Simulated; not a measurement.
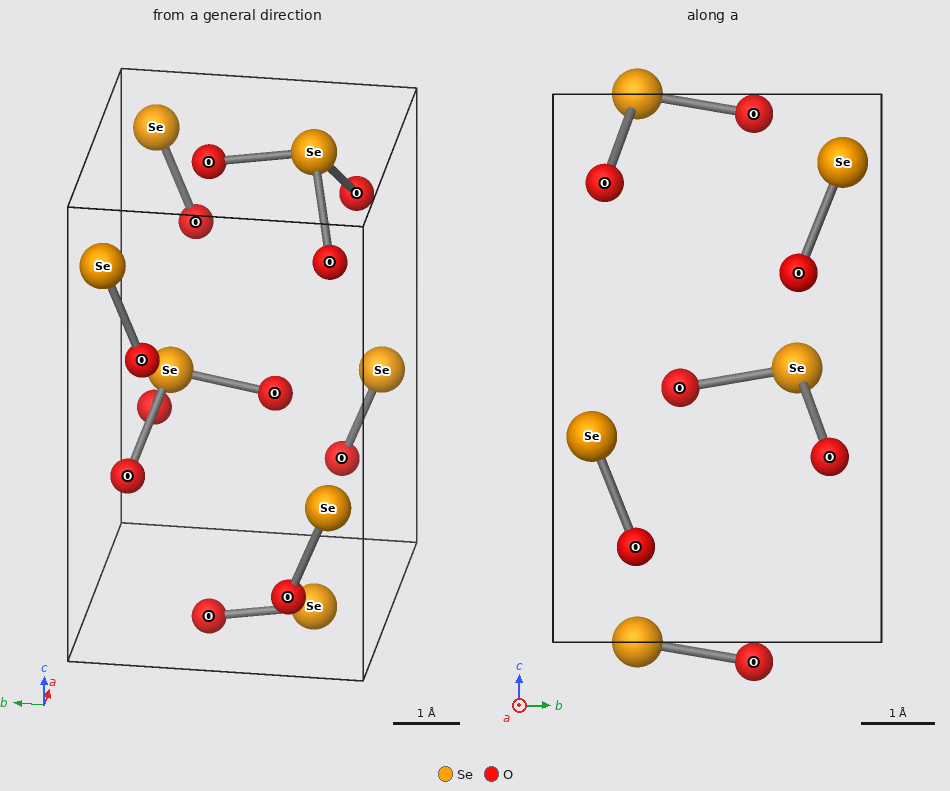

Ball-and-stick representation of a periodic structure, projected from a general direction and along the a axis. The parallelepiped is the conventional unit cell.

Question: What is the formula unit?

Answer: SeO2. The cell holds 4 Se, 8 O, counting shared atoms by their share.

Question: Space group?

Answer: Pmc2_1 (No. 26), with Se on 2b, Se on 2a, O on 4c, O on 2b and O on 2a.

Question: What is Se bonded to?

Answer: Three O in a trigonal pyramidal arrangement at about 1.6 to 1.8 Å.

Question: How do the bonded atoms link up through the crystal?

Answer: The bonds build SeO2 chains along [100].

The initial geometry was a structure as deposited in the Crystallography Open Database. The picture shows the end point of a geometry optimisation with DFT PBE+D3(BJ), scalar-relativistic, plane waves, PAW.

Time and hardware: the PBE+D3(BJ) cell relaxation behind this (12 atoms in its input) took 5.5 min of wall time on 2 threads of Arm Neoverse V1, with a peak memory of 0.77 GiB. The host was shared, and the program was a development build.
